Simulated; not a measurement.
# Single-point calculation, with input and output: InRh

- system: InRh (Pm-3m, 2 atoms in the cell)
- method: DFT, PBEsol, PAW with the program's default frozen-core files, scalar-relativistic; levels and slopes on a fine mesh, independent-particle optical spectra, no spin polarisation

The structure derives from an entry of the Crystallography Open Database. It belongs to a series of runs on one base structure; here: PAW files in place of LAPW.

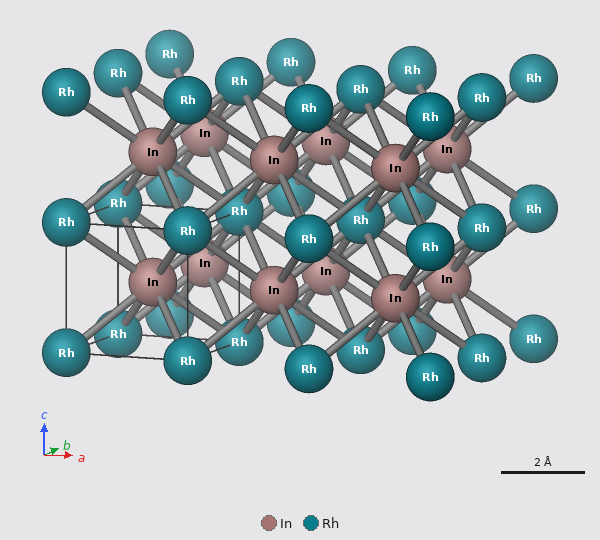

Figure 1. The structure as given in the input (ball-and-stick view of the cell of the calculation, repeated 3 × 2 × 2, seen slightly off an axis). Near neighbours in the crystal (not all of them lie inside the picture): In has 8 Rh at 2.76 Å; Rh has 8 In at 2.76 Å.

## Input file
```yaml
crystal:
  lattice:
    - [3.18965465878, 0.0, 0.0]
    - [0.0, 3.18965465878, 0.0]
    - [0.0, 0.0, 3.18965465878]
  atoms:
    - { symbol: In, position: [0.5, 0.5, 0.5] }
    - { symbol: Rh, position: [0.0, 0.0, 0.0] }
kpoints:
  mp_grid: { grid: [12, 12, 12] }
scf:
  occupations: { method: fermi_dirac, width: 0.1 }
hamiltonian:
  xc: pbesol
  pseudopotentials: { kind: paw }
output:
  forces: true
  stress: true
  eigenvalues: true
  eigenstates:
    nscf_kmesh: { grid: [16, 16, 16] }
    de_dk: true
    e_range: [-14, 14]
  optics:
    e_range: [0, 30]
    de: 0.2
    sigma: 0.15
    bands: { spectra_wanted_up_to: 30 }
    nscf_kmesh: { grid: [16, 16, 16] }
    drude_damping: 0.1
checkpoint:
  write: ck
  write_wavefunctions: false
```

Command:
```bash
dft run input.yaml --threads 1 --pin off --max-ram 3072MiB --backend cpu --events-out ev --progress --plain --runs-dir out
```

## Log
```
Engine: dft, x86_64-unknown-linux-gnu
Pseudopotentials: kind: paw
Pseudopotential: In, paw, valence charge 13, recommended cutoff 420 eV (normal), In.paw
Pseudopotential: Rh, paw, valence charge 17, recommended cutoff 420 eV (normal), Rh.paw
Functional definition: PBEsol
  exchange = pbesol_x
  correlation = pbesol_c
Crystal: 2 atoms, lattice volume = 32.451 Å³
Basis set: ecut = 420 eV, 619 PW (Γ), exchange–correlation on 48×48×48 points (8 copies of the dense FFT grid, shifted against one another)
Bands: 19, of which v1, the nominal top of the filled ones, is band 15 counted from 1 (14 counted from 0)
Symmetry: 48 space group operations
Space group: Pm-3m (ITA 221), of the structure as read, at distance tolerance 3.2e-5 Å
k-points: 84 of 1728
Non-local potential: In, projectors of the file, l = 0: 2, l = 1: 2, l = 2: 2, l = 3: 2
Non-local potential: Rh, projectors of the file, l = 0: 3, l = 1: 2, l = 2: 2, l = 3: 1
PAW form: soft (Blöchl's): semilocal exchange-correlation on the pseudo side does not see the compensation charge
PAW frozen core: In, regenerated for the run's functional, and the local potential with it (the file was generated under x = pbe(κ = 0.804, μ = 0.2195149727645171), c = pbe(β = 0.06672455060314922))
PAW frozen core: Rh, regenerated for the run's functional, and the local potential with it (the file was generated under x = pbe(κ = 0.804, μ = 0.2195149727645171), c = pbe(β = 0.06672455060314922))
PAW one-centre angular grid: In, 590 points (default); XC on 64 Gauss nodes
PAW one-centre angular grid: Rh, 590 points (default); XC on 64 Gauss nodes
Initial density: superposition of atomic densities (neutral atoms: chi_scale 0, normalization atom), corrected by the library's trained network
Initial wavefunctions: pseudopotential atomic-orbital guess
Functional: x = pbesol(κ = 0.804, μ = 0.12345679012345678), c = pbesol(β = 0.046)
SCF iter   1: F=—  HF=-11865.044573 eV  |F-HF|=—  |Δ(HF+E_count)|=         —  Δρ=1.14e-2  dr2=5.13e-2  ethr=1.77e-3  ⟨swp⟩=5.5  Hψ=6879  notcnv=0
preconditioner: auto → none  [metal: Δε(μ)=0.032 eV  Ē_g=13.674 eV  σ=0.100 eV  W_gap=0.08  n_scr=6 (ndim 8)  ℏωp=30.6 eV  f_vac=0.000  D(μ)=1.07/eV (n_scr^D=6)  sad-step TF]
SCF iter   2: F=—  HF=-11865.038175 eV  |F-HF|=—  |Δ(HF+E_count)|=   6.40e-3  Δρ=6.55e-3  dr2=1.96e-2  ethr=1.71e-4  ⟨swp⟩=1.0  Hψ=2268  notcnv=0
SCF iter   3: F=—  HF=-11865.034350 eV  |F-HF|=—  |Δ(HF+E_count)|=   3.82e-3  Δρ=1.25e-3  dr2=3.26e-4  ethr=6.52e-5  ⟨swp⟩=2.0  Hψ=1905  notcnv=0
SCF iter   4: F=—  HF=-11865.034221 eV  |F-HF|=—  |Δ(HF+E_count)|=   1.30e-4  Δρ=2.53e-4  dr2=1.87e-5  ethr=1.09e-6  ⟨swp⟩=2.0  Hψ=2194  notcnv=0
SCF iter   5: F=—  HF=-11865.034213 eV  |F-HF|=—  |Δ(HF+E_count)|=   7.40e-6  Δρ=5.97e-5  dr2=5.14e-7  ethr=6.24e-8  ⟨swp⟩=2.2  Hψ=2582  notcnv=0
SCF iter   6: F=—  HF=-11865.034212 eV  |F-HF|=—  |Δ(HF+E_count)|=   1.60e-6  Δρ=7.51e-6  dr2=7.97e-9  ethr=1.71e-9  ⟨swp⟩=2.8  Hψ=3192  notcnv=0
SCF iter   7: F=—  HF=-11865.034212 eV  |F-HF|=—  |Δ(HF+E_count)|=  4.73e-11  Δρ=4.70e-7  dr2=3.76e-11  ethr=2.66e-11  ⟨swp⟩=2.7  Hψ=3137  notcnv=0
SCF iter   8: F=-11865.034212 eV  HF=-11865.034212 eV  |F-HF|=0.00e0  |Δ(HF+E_count)|=  1.09e-11  Δρ=5.03e-8  dr2=1.85e-13  ethr=1.00e-12  ⟨swp⟩=5.3  Hψ=6465  notcnv=0
SCF 1 converged in 8 iterations: F = -11865.034212 eV  dr2 = 1.85e-13
  greatest PAW one-centre occupation: 1.000 electrons in one spin orbital (limit 2), on the Rh atom at site 1 (counted from 0), in its partial waves of l = 0
```

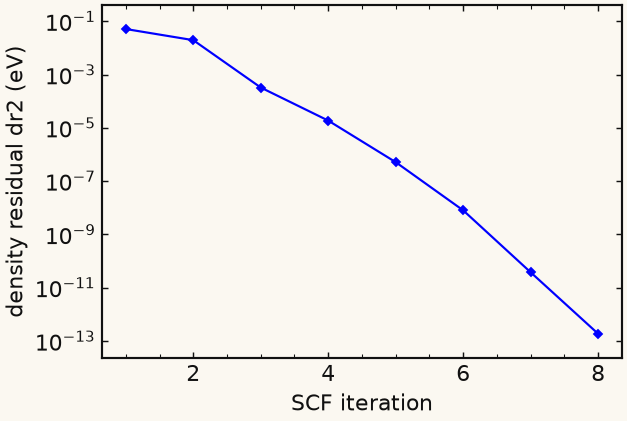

Figure 2. Convergence of the self-consistent field: density residual dr2 against the SCF iteration. The residual falls at every step.

```
NSCF: frozen V_eff on 165 k-points
Optics k sum: 0 of 165 k-points
Optics k sum: 9 of 165 k-points
Optics k sum: 17 of 165 k-points
Optics k sum: 25 of 165 k-points
Optics k sum: 33 of 165 k-points
Optics k sum: 42 of 165 k-points
Optics k sum: 50 of 165 k-points
Optics k sum: 58 of 165 k-points
Optics k sum: 66 of 165 k-points
Optics k sum: 75 of 165 k-points
Optics k sum: 83 of 165 k-points
Optics k sum: 91 of 165 k-points
Optics k sum: 99 of 165 k-points
Optics k sum: 108 of 165 k-points
Optics k sum: 116 of 165 k-points
Optics k sum: 124 of 165 k-points
Optics k sum: 132 of 165 k-points
Optics k sum: 141 of 165 k-points
Optics k sum: 149 of 165 k-points
Optics k sum: 157 of 165 k-points
Optics k sum: 165 of 165 k-points
Optics k sum: 0 of 165 k-points
Optics k sum: 9 of 165 k-points
Optics k sum: 17 of 165 k-points
Optics k sum: 25 of 165 k-points
Optics k sum: 33 of 165 k-points
Optics k sum: 42 of 165 k-points
Optics k sum: 50 of 165 k-points
Optics k sum: 58 of 165 k-points
Optics k sum: 66 of 165 k-points
Optics k sum: 75 of 165 k-points
Optics k sum: 83 of 165 k-points
Optics k sum: 91 of 165 k-points
Optics k sum: 99 of 165 k-points
Optics k sum: 108 of 165 k-points
Optics k sum: 116 of 165 k-points
Optics k sum: 124 of 165 k-points
Optics k sum: 132 of 165 k-points
Optics k sum: 141 of 165 k-points
Optics k sum: 149 of 165 k-points
Optics k sum: 157 of 165 k-points
Optics k sum: 165 of 165 k-points
Optics k sum: 0 of 165 k-points
Optics k sum: 9 of 165 k-points
Optics k sum: 17 of 165 k-points
Optics k sum: 25 of 165 k-points
Optics k sum: 33 of 165 k-points
Optics k sum: 42 of 165 k-points
Optics k sum: 50 of 165 k-points
Optics k sum: 58 of 165 k-points
Optics k sum: 66 of 165 k-points
Optics k sum: 75 of 165 k-points
Optics k sum: 83 of 165 k-points
Optics k sum: 91 of 165 k-points
Optics k sum: 99 of 165 k-points
Optics k sum: 108 of 165 k-points
Optics k sum: 116 of 165 k-points
Optics k sum: 124 of 165 k-points
Optics k sum: 132 of 165 k-points
Optics k sum: 141 of 165 k-points
Optics k sum: 149 of 165 k-points
Optics k sum: 157 of 165 k-points
Optics k sum: 165 of 165 k-points
NSCF: frozen V_eff on 165 k-points
output.optics: what the bands over the 49 summed would add to eps1, eps2 and the energy-loss function is held between a lower and an upper bound (5 Lanczos steps). eps1, eps2 and their loss function (loss_summed_bands) are given on every row as the summed bands alone make them. Along an axis, on a row where the two bounds hold the loss function to about 1 % of the greater of itself and 0.5 % of |1/eps|, its cell (loss_completed) is given, with the completed eps1 and eps2 that it is formed of (a cell that is left empty reads nan in the table and null in the record). The two bounds hold it so along every axis on all 150 rows up to 30.000 eV. The run works to bound the rows up to 30.000 eV and no higher ones: a peak of the loss function over that energy may be left empty with no warning. To have the run work for it, set output.optics.bands.spectra_wanted_up_to to a higher energy. perfect_screening_sum, loss_f_sum_n_eff and, beside carriers, perfect_screening_limit are those of loss_summed_bands: over the bounded function the two sums would run over rows that are not all bounded, and lack what the bands left out lay past the top of the energy grid. Bounded is said of the bands left out alone, which are those that the basis at basis.ecutwfc holds: it says nothing of that cutoff, of the k-point mesh, of what the sum inside its cells errs by (eps2_relative_error), of the factors of all_electron_strengths, nor of how far the SCF is converged. The bands left out are taken at the k-points, and what their mean over the points' cells stands off that by is in neither bound: the run's estimate of it, which the test of a row counts in, is 0.01 % of |eps| at the most among the values given; where the mean stood off by over 0.5 % the points' spread read 0.1 to 3 times that
SCF converged after 8 iterations
Free energy (F): -11865.034212 eV
Harris-Foulkes:  -11865.034212 eV  (|F-HF|=0.00e0)
Internal energy: -11864.999414 eV  (E = F + TS)
E sigma→0 (E₀):  -11865.016813 eV
Entropy (-TS):   -0.034797 eV (-17.399 meV/atom)
Fermi energy:    18.153399 eV
--- Per-component energies (eV) ---
  E_band       = -73.659696
  E_kinetic    = 823.287027
  E_local      = -2608.542882  (includes V_loc(G=0)·N_el)
  E_nonlocal   = 728.416331
  E_hartree    = 971.450175
  E_xc         = -435.384858
  E_vxc        = -379.719875  (∫ρ·V_xc dr)
  E_paw        = -7611.399836  (= ΣΔE_a)
  E_vpaw       = -580.001499  (= ΣTr[D̂ρ^β])
  E_aug_tail   = 0.000865  (compensation charges beyond the density's cutoff)
  E_ewald      = -3733.338338
  E_core_change = 0.512102  (= ΣΔE_core)
  E_smearing   = -0.034797  (= −TS)
  E_closure    = 0.000000  (closes the sum)
  Σ components = -11865.034212   (vs F -11865.034212, Δ=0.00e0)
--- Forces (eV/Å), atoms counted from 1 ---
  atom   1  In     0.00000000     0.00000000     0.00000000
  atom   2  Rh    -0.00000000     0.00000000    -0.00000000
  max |Σ_I F_I| component: 2.48e-29 eV/Å
--- Stress (GPa, compression-positive) ---
       -0.016587       0.000000       0.000000
       -0.000000      -0.016587       0.000000
        0.000000       0.000000      -0.016587
  P = ⅓ Tr σ = -0.0166 GPa (-0.166 kbar)
--- Band table (eV; the first three rows and the last of 84) ---
  k-point 0: bands = ["-59.9508", "-27.8917", "-27.8917", "-27.8917", "3.2360", "3.2360", "3.7536", "3.7536", "3.7536", "7.6349", "14.7496", "14.7496", "16.9432", "16.9432", "16.9432", "22.7471", "22.7471", "22.7471", "29.2118"]
  k-point 1: bands = ["-59.9505", "-27.8964", "-27.8913", "-27.8913", "3.2416", "3.2658", "3.7452", "3.7452", "3.7566", "7.7547", "14.7485", "14.7665", "16.8119", "16.8119", "16.9351", "22.0511", "23.0248", "23.0248", "29.4569"]
  k-point 2: bands = ["-59.9498", "-27.9092", "-27.8905", "-27.8905", "3.2570", "3.3471", "3.7223", "3.7223", "3.7648", "8.1128", "14.7452", "14.7679", "16.4928", "16.4928", "16.9131", "20.6468", "23.7834", "23.7834", "29.4727"]
  k-point 83: bands = ["-59.9393", "-27.9478", "-27.9478", "-27.9478", "3.4256", "3.4256", "3.4256", "4.0301", "4.0301", "13.3375", "13.3375", "13.3375", "17.7094", "17.7094", "18.4637", "22.4650", "22.4650", "22.4650", "23.8902"]
--- Fermi surface from the table of eigenstates, both spin states counted (twice the sheets' area in a run without spin) ---
  How far the three rows differ hints at the mesh's error and does not bound it.
  reading                E - E_F (eV)   area (Å⁻²)  resistivity times mean free path along x, y, z (Ω·m²), under one mean free path over the surface
  by tetrahedra                0.0758       27.417  1.1151e-15  1.1151e-15  1.1151e-15
  by the states' slopes        0.0552       26.252  1.1645e-15  1.1645e-15  1.1645e-15
  on every second point        0.1159       25.567  1.1957e-15  1.1957e-15  1.1957e-15
```

## Summary

```tsv
quantity	value
outcome	converged
space group (tolerance 0.01 Å)	Pm-3m (221)
electrons treated	30
free energy	−11865.0342 eV
Fermi energy	18.153 eV
pressure	−0.02 GPa
largest force (length of the vector)	under 0.001 eV/Å
hardware	1 thread of Intel Xeon (Sapphire Rapids), 64 GiB of memory available, shared host
wall time	87 s
peak memory	1.2 GiB
```

## Notes

Warnings of the run: the optical spectrum is taken on partly filled bands.
